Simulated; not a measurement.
# Geometry relaxation, with input and output: SnS₂ (part 2 of 2)

Continued. System: SnS₂ (slab, 27 atoms in the cell). Method: DFT PBE+D3(BJ), scalar-relativistic, plane waves, PAW, no spin polarisation; cutoff 420 eV, 2×2×1 k-mesh, Gaussian smearing of 0.05 eV. The structure derives from an entry of the Crystallography Open Database. The input holds or restrains some coordinates. It belongs to a series of runs on one base structure; here: clean slab, lower planes held.

## Output, continued
```
--- Forces (eV/Å), atoms counted from 1 ---
  atom   1  S      0.00000000    -0.00000000    -0.00035093
  atom   2  S     -0.00000000    -0.00000000    -0.00035093
  atom   3  S     -0.00000000    -0.00000000    -0.00035093
  atom   4  S     -0.00000000    -0.00000000    -0.00035093
  atom   5  S     -0.00000000    -0.00000000    -0.00035093
  atom   6  S     -0.00000000    -0.00000000    -0.00035093
  atom   7  S      0.00000000    -0.00000000    -0.00035093
  atom   8  S      0.00000000    -0.00000000    -0.00035093
  atom   9  S      0.00000000    -0.00000000    -0.00035093
  atom  10  Sn     0.00000000    -0.00000000     0.00037390
  atom  11  Sn     0.00000000    -0.00000000     0.00037390
  atom  12  Sn     0.00000000    -0.00000000     0.00037390
  atom  13  Sn     0.00000000    -0.00000000     0.00037390
  atom  14  Sn     0.00000000    -0.00000000     0.00037390
  atom  15  Sn     0.00000000    -0.00000000     0.00037390
  atom  16  Sn     0.00000000    -0.00000000     0.00037390
  atom  17  Sn     0.00000000    -0.00000000     0.00037390
  atom  18  Sn     0.00000000    -0.00000000     0.00037390
  atom  19  S     -0.00000000     0.00000000     0.00002689
  atom  20  S      0.00000000     0.00000000     0.00002689
  atom  21  S     -0.00000000     0.00000000     0.00002689
  atom  22  S     -0.00000000     0.00000000     0.00002689
  atom  23  S     -0.00000000     0.00000000     0.00002689
  atom  24  S     -0.00000000     0.00000000     0.00002689
  atom  25  S      0.00000000     0.00000000     0.00002689
  atom  26  S     -0.00000000     0.00000000     0.00002689
  atom  27  S      0.00000000     0.00000000     0.00002689
  max |Σ_I F_I| component: 4.49e-4 eV/Å
--- Band table (eV) ---
  k-point 0: bands = ["-23.5668", "-23.5668", "-23.5668", "-23.5668", "-23.5668", "-23.5668", "-23.5333", "-23.5333", "-23.5333", "-23.5333", "-23.5142", "-23.5142", "-23.4829", "-23.4829", "-23.4829", "-23.4829", "-23.4829", "-23.4829", "-23.4781", "-23.4781", "-23.4781", "-23.4781", "-23.4781", "-23.4781", "-23.4731", "-23.4499", "-23.4499", "-23.4499", "-23.4499", "-23.4487", "-23.4487", "-23.4327", "-23.4327", "-23.4327", "-23.4327", "-23.4327", "-23.4327", "-23.4324", "-23.4324", "-23.4324", "-23.4324", "-23.4324", "-23.4324", "-23.4248", "-23.4248", "-16.1378", "-15.0305", "-15.0305", "-15.0305", "-15.0305", "-15.0305", "-15.0305", "-14.4028", "-13.8180", "-13.8180", "-13.8179", "-13.8179", "-13.7950", "-13.7950", "-13.7950", "-13.7950", "-13.7950", "-13.7950", "-9.6098", "-9.6098", "-8.6556", "-8.6556", "-8.6556", "-8.6556", "-8.6556", "-8.6556", "-7.6318", "-6.4060", "-6.4060", "-6.4060", "-6.4060", "-6.4060", "-6.4060", "-6.2630", "-6.2630", "-6.2628", "-6.2628", "-5.8531", "-5.8531", "-4.7439", "-4.7439", "-4.7439", "-4.7439", "-4.7439", "-4.7439", "-4.6407", "-4.6407", "-4.6407", "-4.6407", "-4.6407", "-4.6407", "-3.5846", "-3.3790", "-3.3790", "-3.3790", "-3.3790", "-3.2551", "-3.2551", "-3.2551", "-3.2551", "-3.2551", "-3.2551", "-3.2128", "-3.2128", "-2.9006", "-2.9006", "-2.9006", "-2.9006", "-2.9006", "-2.9006", "-2.8358", "-2.8358", "-0.6587", "-0.6587", "-0.6587", "-0.6587", "-0.6587", "-0.6587", "-0.3246", "-0.0757", "-0.0757", "1.1058", "2.2005", "2.2005", "2.2005", "2.2005", "2.2005", "2.2005", "2.7099", "2.7099", "3.3978", "3.3978", "3.3979", "3.3979", "3.4696", "3.4696", "3.4696", "3.4696", "3.4696"]
  k-point 1: bands = ["-23.5864", "-23.5655", "-23.5655", "-23.5655", "-23.5655", "-23.5473", "-23.5473", "-23.5298", "-23.5298", "-23.4996", "-23.4996", "-23.4971", "-23.4971", "-23.4971", "-23.4971", "-23.4951", "-23.4951", "-23.4856", "-23.4811", "-23.4734", "-23.4734", "-23.4734", "-23.4734", "-23.4671", "-23.4671", "-23.4638", "-23.4638", "-23.4563", "-23.4563", "-23.4534", "-23.4534", "-23.4475", "-23.4475", "-23.4363", "-23.4363", "-23.4363", "-23.4363", "-23.4313", "-23.4313", "-23.4192", "-23.4189", "-23.4189", "-23.4189", "-23.4189", "-23.4181", "-15.8385", "-15.8385", "-15.2778", "-15.2778", "-14.4019", "-14.4019", "-14.4019", "-14.4019", "-14.3150", "-14.1941", "-14.1941", "-13.8800", "-13.8800", "-13.7685", "-13.6760", "-13.6760", "-13.6760", "-13.6760", "-9.4103", "-9.2752", "-9.2752", "-9.2752", "-9.2752", "-8.2799", "-8.2799", "-7.7532", "-7.7532", "-7.0265", "-6.6833", "-6.6833", "-6.6833", "-6.6833", "-5.7732", "-5.7732", "-5.6781", "-5.6781", "-5.6781", "-5.6781", "-5.3868", "-5.3868", "-4.9493", "-4.9258", "-4.9258", "-4.9258", "-4.9258", "-4.8206", "-4.8206", "-4.7481", "-4.0026", "-4.0026", "-3.8583", "-3.8583", "-3.8049", "-3.8049", "-3.5769", "-3.5769", "-3.5769", "-3.5769", "-3.5396", "-3.5396", "-3.4548", "-3.4548", "-3.2412", "-3.0926", "-3.0926", "-3.0926", "-3.0926", "-3.0737", "-3.0737", "-2.9992", "-2.7468", "-2.7468", "-1.1678", "-0.3091", "-0.3091", "-0.3091", "-0.3091", "0.1462", "0.1462", "0.1980", "0.1980", "1.9441", "1.9441", "2.0406", "2.8353", "2.8353", "2.9113", "2.9113", "3.0046", "3.0046", "3.0046", "3.0046", "3.1936", "3.1936", "3.2854", "3.2854", "3.4023", "3.4023", "3.4023"]
--- Relaxed structure (3 steps of the walk, 2 accepted, 0 SCFs on fresh bases) ---
  F+E_penalty+E_count = -70471.45637677 eV   max|allowed force component| = 3.739e-4 eV/Å
  atoms:
    - { symbol: S, position: [0.11111111111111112, 0.22222222222222224, 0.4220235433] }
    - { symbol: S, position: [0.11111111111111113, 0.5555555555555556, 0.4220235433] }
    - { symbol: S, position: [0.1111111111111111, 0.8888888888888888, 0.4220235433] }
    - { symbol: S, position: [0.4444444444444444, 0.22222222222222224, 0.4220235433] }
    - { symbol: S, position: [0.4444444444444444, 0.5555555555555556, 0.4220235433] }
    - { symbol: S, position: [0.4444444444444444, 0.8888888888888888, 0.4220235433] }
    - { symbol: S, position: [0.7777777777777778, 0.22222222222222224, 0.4220235433] }
    - { symbol: S, position: [0.7777777777777778, 0.5555555555555556, 0.4220235433] }
    - { symbol: S, position: [0.7777777777777777, 0.8888888888888888, 0.4220235433] }
    - { symbol: Sn, position: [4.857075222465615e-20, -4.414091954959165e-35, 0.5001905589191299] }
    - { symbol: Sn, position: [0.0, 0.3333333333333333, 0.5001905589191299] }
    - { symbol: Sn, position: [0.0, 0.6666666666666666, 0.5001905589191299] }
    - { symbol: Sn, position: [0.3333333333333333, -4.71335242648182e-35, 0.5001905589191299] }
    - { symbol: Sn, position: [0.3333333333333333, 0.3333333333333333, 0.5001905589191299] }
    - { symbol: Sn, position: [0.3333333333333333, 0.6666666666666666, 0.5001905589191299] }
    - { symbol: Sn, position: [0.6666666666666666, -5.798171635751446e-35, 0.5001905589191299] }
    - { symbol: Sn, position: [0.6666666666666666, 0.3333333333333333, 0.5001905589191299] }
    - { symbol: Sn, position: [0.6666666666666666, 0.6666666666666666, 0.5001905589191299] }
    - { symbol: S, position: [0.2222222222222222, 0.11111111111111112, 0.5783593635409819] }
    - { symbol: S, position: [0.2222222222222222, 0.4444444444444444, 0.5783593635409819] }
    - { symbol: S, position: [0.22222222222222224, 0.7777777777777778, 0.5783593635409819] }
    - { symbol: S, position: [0.5555555555555556, 0.11111111111111112, 0.5783593635409819] }
    - { symbol: S, position: [0.5555555555555556, 0.4444444444444444, 0.5783593635409819] }
    - { symbol: S, position: [0.5555555555555556, 0.7777777777777778, 0.5783593635409819] }
    - { symbol: S, position: [0.888888888888889, 0.11111111111111112, 0.5783593635409819] }
    - { symbol: S, position: [0.8888888888888888, 0.4444444444444444, 0.5783593635409819] }
    - { symbol: S, position: [0.8888888888888888, 0.7777777777777778, 0.5783593635409819] }
```

## Trajectory as extended XYZ (Å, eV, eV/Å), 3 frames, from step=1 to step=3
```
27
Lattice="11.0092 0.0000 0.0000 -5.5046 9.5343 0.0000 0.0000 0.0000 18.9563" Properties=species:S:1:pos:R:3:forces:R:3 step=1 energy=-70471.45509
S     0.0000    2.1187    8.0000    0.0000   0.0000  -0.0390
S    -1.8349    5.2968    8.0000    0.0000   0.0000  -0.0390
S    -3.6697    8.4749    8.0000    0.0000   0.0000  -0.0390
S     3.6697    2.1187    8.0000    0.0000   0.0000  -0.0390
S     1.8349    5.2968    8.0000    0.0000   0.0000  -0.0390
S     0.0000    8.4749    8.0000    0.0000   0.0000  -0.0390
S     7.3395    2.1187    8.0000    0.0000   0.0000  -0.0390
S     5.5046    5.2968    8.0000    0.0000   0.0000  -0.0390
S     3.6697    8.4749    8.0000    0.0000   0.0000  -0.0390
Sn    0.0000    0.0000    9.4781    0.0000   0.0000  -0.0004
Sn   -1.8349    3.1781    9.4781    0.0000   0.0000  -0.0004
Sn   -3.6697    6.3562    9.4781    0.0000   0.0000  -0.0004
Sn    3.6697    0.0000    9.4781    0.0000   0.0000  -0.0004
Sn    1.8349    3.1781    9.4781    0.0000   0.0000  -0.0004
Sn    0.0000    6.3562    9.4781    0.0000   0.0000  -0.0004
Sn    7.3395    0.0000    9.4781    0.0000   0.0000  -0.0004
Sn    5.5046    3.1781    9.4781    0.0000   0.0000  -0.0004
Sn    3.6697    6.3562    9.4781    0.0000   0.0000  -0.0004
S     1.8349    1.0594   10.9563    0.0000   0.0000   0.0395
S     0.0000    4.2375   10.9563    0.0000   0.0000   0.0395
S    -1.8349    7.4155   10.9563    0.0000   0.0000   0.0395
S     5.5046    1.0594   10.9563    0.0000   0.0000   0.0395
S     3.6697    4.2375   10.9563    0.0000   0.0000   0.0395
S     1.8349    7.4155   10.9563    0.0000   0.0000   0.0395
S     9.1744    1.0594   10.9563    0.0000   0.0000   0.0395
S     7.3395    4.2375   10.9563    0.0000   0.0000   0.0395
S     5.5046    7.4155   10.9563    0.0000   0.0000   0.0395
27
Lattice="11.0092 0.0000 0.0000 -5.5046 9.5343 0.0000 0.0000 0.0000 18.9563" Properties=species:S:1:pos:R:3:forces:R:3 step=2 energy=-70471.45457 accepted=F
S     0.0000    2.1187    8.0000    0.0000   0.0000   0.0451
S    -1.8349    5.2968    8.0000    0.0000   0.0000   0.0451
S    -3.6697    8.4749    8.0000    0.0000   0.0000   0.0451
S     3.6697    2.1187    8.0000    0.0000   0.0000   0.0451
S     1.8349    5.2968    8.0000    0.0000   0.0000   0.0451
S     0.0000    8.4749    8.0000    0.0000   0.0000   0.0451
S     7.3395    2.1187    8.0000    0.0000   0.0000   0.0451
S     5.5046    5.2968    8.0000    0.0000   0.0000   0.0451
S     3.6697    8.4749    8.0000    0.0000   0.0000   0.0451
Sn    0.0000    0.0000    9.4860    0.0000   0.0000   0.0024
Sn   -1.8349    3.1781    9.4860    0.0000   0.0000   0.0024
Sn   -3.6697    6.3562    9.4860    0.0000   0.0000   0.0024
Sn    3.6697    0.0000    9.4860    0.0000   0.0000   0.0024
Sn    1.8349    3.1781    9.4860    0.0000   0.0000   0.0024
Sn    0.0000    6.3562    9.4860    0.0000   0.0000   0.0024
Sn    7.3395    0.0000    9.4860    0.0000   0.0000   0.0024
Sn    5.5046    3.1781    9.4860    0.0000   0.0000   0.0024
Sn    3.6697    6.3562    9.4860    0.0000   0.0000   0.0024
S     1.8349    1.0594   10.9722    0.0000   0.0000  -0.0475
S     0.0000    4.2375   10.9722    0.0000   0.0000  -0.0475
S    -1.8349    7.4155   10.9722    0.0000   0.0000  -0.0475
S     5.5046    1.0594   10.9722    0.0000   0.0000  -0.0475
S     3.6697    4.2375   10.9722    0.0000   0.0000  -0.0475
S     1.8349    7.4155   10.9722    0.0000   0.0000  -0.0475
S     9.1744    1.0594   10.9722    0.0000   0.0000  -0.0475
S     7.3395    4.2375   10.9722    0.0000   0.0000  -0.0475
S     5.5046    7.4155   10.9722    0.0000   0.0000  -0.0475
27
Lattice="11.0092 0.0000 0.0000 -5.5046 9.5343 0.0000 0.0000 0.0000 18.9563" Properties=species:S:1:pos:R:3:forces:R:3 step=3 energy=-70471.45638
S     0.0000    2.1187    8.0000    0.0000   0.0000  -0.0004
S    -1.8349    5.2968    8.0000    0.0000   0.0000  -0.0004
S    -3.6697    8.4749    8.0000    0.0000   0.0000  -0.0004
S     3.6697    2.1187    8.0000    0.0000   0.0000  -0.0004
S     1.8349    5.2968    8.0000    0.0000   0.0000  -0.0004
S     0.0000    8.4749    8.0000    0.0000   0.0000  -0.0004
S     7.3395    2.1187    8.0000    0.0000   0.0000  -0.0004
S     5.5046    5.2968    8.0000    0.0000   0.0000  -0.0004
S     3.6697    8.4749    8.0000    0.0000   0.0000  -0.0004
Sn    0.0000    0.0000    9.4818    0.0000   0.0000   0.0004
Sn   -1.8349    3.1781    9.4818    0.0000   0.0000   0.0004
Sn   -3.6697    6.3562    9.4818    0.0000   0.0000   0.0004
Sn    3.6697    0.0000    9.4818    0.0000   0.0000   0.0004
Sn    1.8349    3.1781    9.4818    0.0000   0.0000   0.0004
Sn    0.0000    6.3562    9.4818    0.0000   0.0000   0.0004
Sn    7.3395    0.0000    9.4818    0.0000   0.0000   0.0004
Sn    5.5046    3.1781    9.4818    0.0000   0.0000   0.0004
Sn    3.6697    6.3562    9.4818    0.0000   0.0000   0.0004
S     1.8349    1.0594   10.9635    0.0000   0.0000   0.0000
S     0.0000    4.2375   10.9635    0.0000   0.0000   0.0000
S    -1.8349    7.4155   10.9635    0.0000   0.0000   0.0000
S     5.5046    1.0594   10.9635    0.0000   0.0000   0.0000
S     3.6697    4.2375   10.9635    0.0000   0.0000   0.0000
S     1.8349    7.4155   10.9635    0.0000   0.0000   0.0000
S     9.1744    1.0594   10.9635    0.0000   0.0000   0.0000
S     7.3395    4.2375   10.9635    0.0000   0.0000   0.0000
S     5.5046    7.4155   10.9635    0.0000   0.0000   0.0000
```

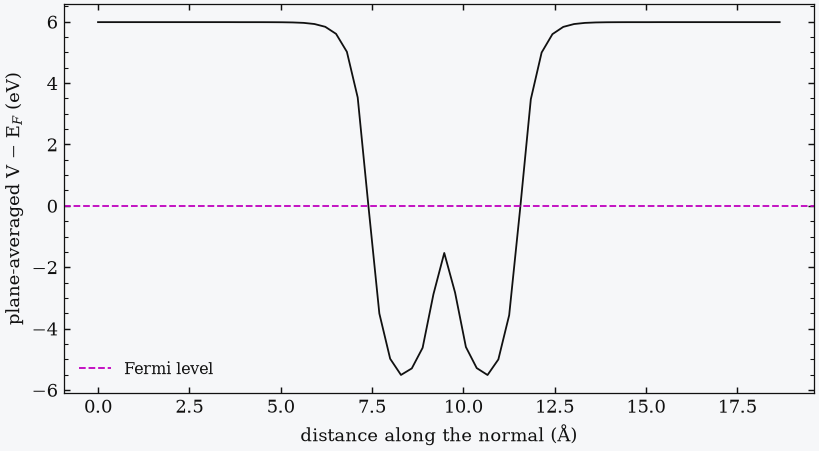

Fig. 1: Plane average of the electrostatic potential energy of an electron across the cell, from the Fermi level. The vacuum level lies 5.99 eV above the Fermi level.

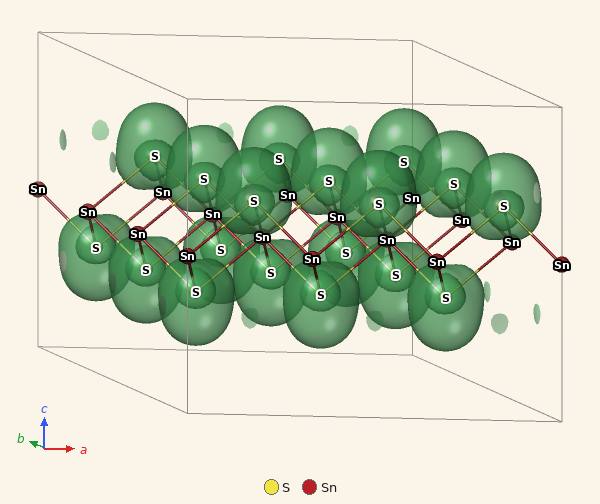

Fig. 2: Isosurface of the ELF at 0.75 (green), seen slightly off an axis. Core shells and regions of very low density are left out. Sticks mark near contacts. Profiles from the grid: Sn–S (2.59 Å): the ELF is about 0.55 at the midpoint. The fields are those of the smooth PAW valence density.

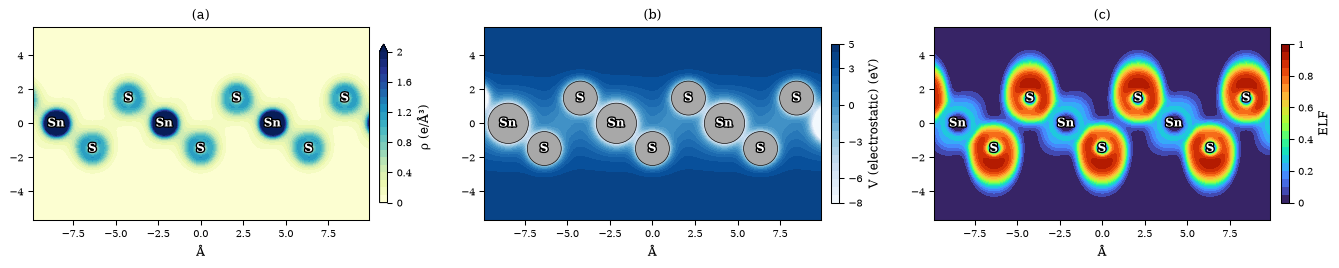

Fig. 3: (a) valence charge density (pseudo); (b) electrostatic potential energy of an electron; (c) ELF on the (110) plane of the calculation cell, a cut from vacuum to vacuum. Grey discs, where drawn, cover atomic cores. Sn–S (2.59 Å): the density is about 0.44 e/Å³ at the midpoint; the ELF is about 0.55 at the midpoint. The density dies away to nearly zero in the vacuum.

Time and hardware: a run of the PBE+D3(BJ) relaxation behind this (27 atoms in its input) took 13 s on 4 threads of AMD EPYC 9R45 (Zen 5), with a peak memory of 3.2 GiB. Command: `dft run input.yaml --threads 4 --pin off --max-ram 12288MiB --backend cpu --events-out ev --progress --plain --runs-dir out`. The host was shared with other jobs. The program was a development build.
